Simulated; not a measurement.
Given this structure:

```
Zn Ni
1.0
     2.79485    0.00000    0.00000
     0.00000    2.79485    0.00000
     0.00000    0.00000    3.32877
Zn Ni
1 1
Direct
  0.50000 0.50000 0.50000
  0.00000 0.00000 0.00000
```

Q: Summarise the structure in words.

A: The structure is one of ZnNi. The lattice is primitive tetragonal and the space group P4/mmm (No. 123). The cell comprises 1 formula unit: 1 Zn, 1 Ni. Each Zn has eight Ni and four Zn in a distorted cuboctahedral arrangement (2.58 Å to Ni, 2.79 Å to Zn). Ni is coordinated by eight Zn and four Ni in a distorted cuboctahedral arrangement (2.58 Å to Zn, 2.79 Å to Ni). The bonds build a three-dimensional framework.

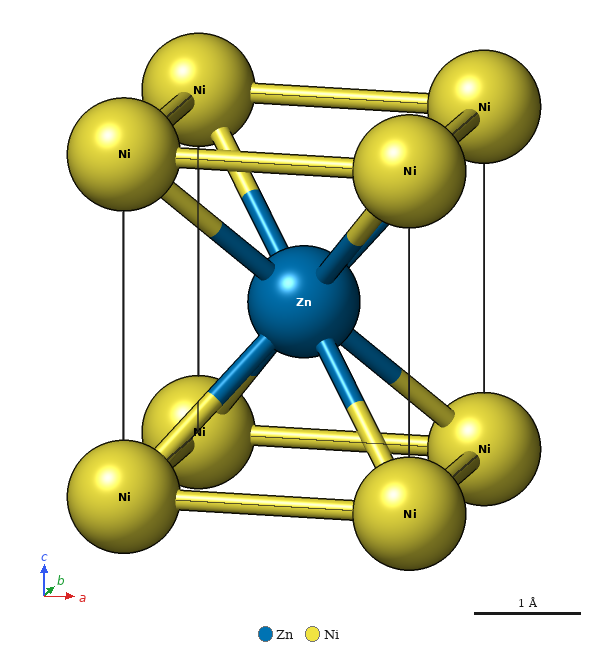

View slightly off an axis, drawn as a ball-and-stick model. The wireframe shows the conventional unit cell. Colours: zinc blue, nickel yellow.

Origin of the cell: a structure as deposited in the Crystallography Open Database. The cell was then strained or its atoms displaced on purpose. It was run through an electronic-structure code as a DFT input.

At this level of theory the cell isn't at rest (stretched, at -9 GPa), so its distances can differ from those at equilibrium, the more so the softer the solid.

The PBE single point behind this (2 atoms in its input) took 24 s of wall time on 2 threads of Arm Neoverse N1, with a peak memory of 0.59 GiB. Launch command: `dft run input.yaml --threads 2 --pin off --max-ram 5120MiB --backend cpu --events-out ev --progress --plain --runs-dir out`. The host was shared, and the program was a development build.
